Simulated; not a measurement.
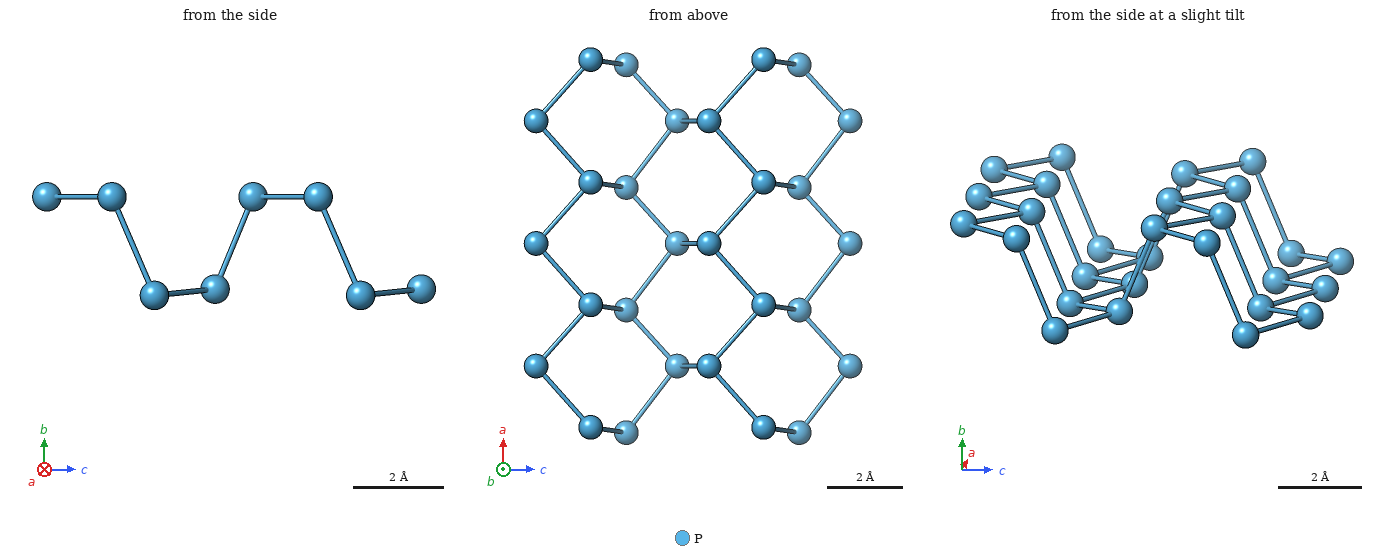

A ball-and-stick picture of a periodic sheet, seen from the side, from above and from the side at a slight tilt. The surface normal points up in side views; the vacuum is left out. 3×2 cells are drawn in the plane, with atoms at the edges repeated.

The cell holds 4 P.

Question: Estimate the thickness.

Answer: About 2.2 Å from the lowest to the highest atom.

Question: Write the layer sequence, upper face first.

Answer: Two planes: P / P.

Question: How are the atoms bonded?

Answer: P is linked to three P in a trigonal pyramidal arrangement at about 2.0 to 2.4 Å. The contacts within bonding distance build P layers parallel to the surface.

The model was built from a structure listed in the Materials Project. The cell was then strained or its atoms displaced on purpose. An electronic-structure calculation with the program was run on it.

At this level of theory the run's own cell isn't at rest (forces up to 3.1 eV/Å), so its distances can differ from those at equilibrium, the more so the softer the solid.

The PBEsol single point behind this (4 atoms in its input) took 20 s of wall time on one thread of Arm Neoverse V1, with a peak memory of 0.55 GiB. Command: `dft run input.yaml --threads 1 --pin off --max-ram 2560MiB --backend cpu --events-out ev --progress --plain --runs-dir out`. The host was shared with other jobs. The program was a development build.
